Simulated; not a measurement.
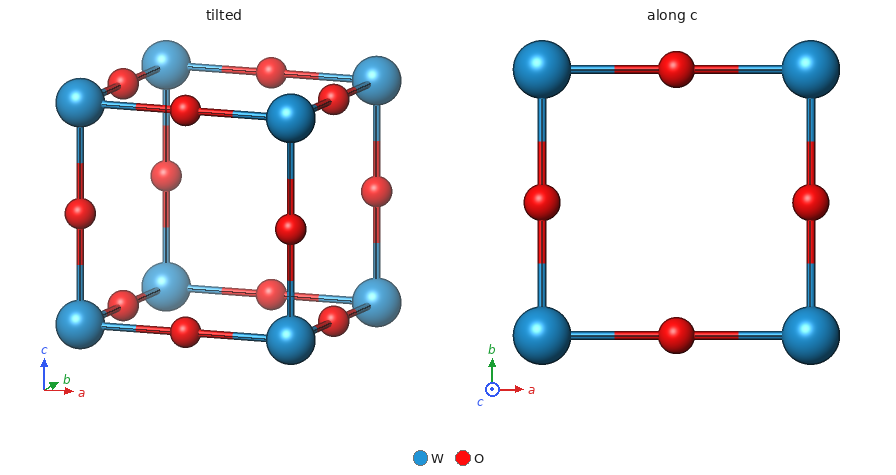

Ball-and-stick representation of a periodic structure, projected slightly off an axis and along the c axis. The wireframe shows the unit cell.

WO3, a = 3.83 Å, b = 3.80 Å, c = 3.80 Å, α = 90.00°, β = 90.00°, γ = 90.00°.

Method used: DFT, r2SCAN, plane waves, PAW. It ran with wavefunction cutoff 500 eV, a 6×6×6 k-point grid, no spin polarisation.

Question: Classify it as metallic or gapped, with the value.

Answer: A semiconductor at this level, with a gap of 0.90 eV, indirect; the smallest direct gap is 1.97 eV.

Question: What is the computed pressure?

Answer: The computed pressure is -2.4 GPa (stretched: it would shrink). The stress isn't hydrostatic: its largest component is 6.2 GPa in size.

It goes back to a structure listed in the Materials Project. The cell was then strained or its atoms displaced on purpose. An electronic-structure calculation with the program was run on it.

The r2SCAN single point behind this (4 atoms in its input) took 4.1 s of wall time on 4 threads of Arm Neoverse N1, with a peak memory of 0.49 GiB. The host was shared, and the program was a development build.
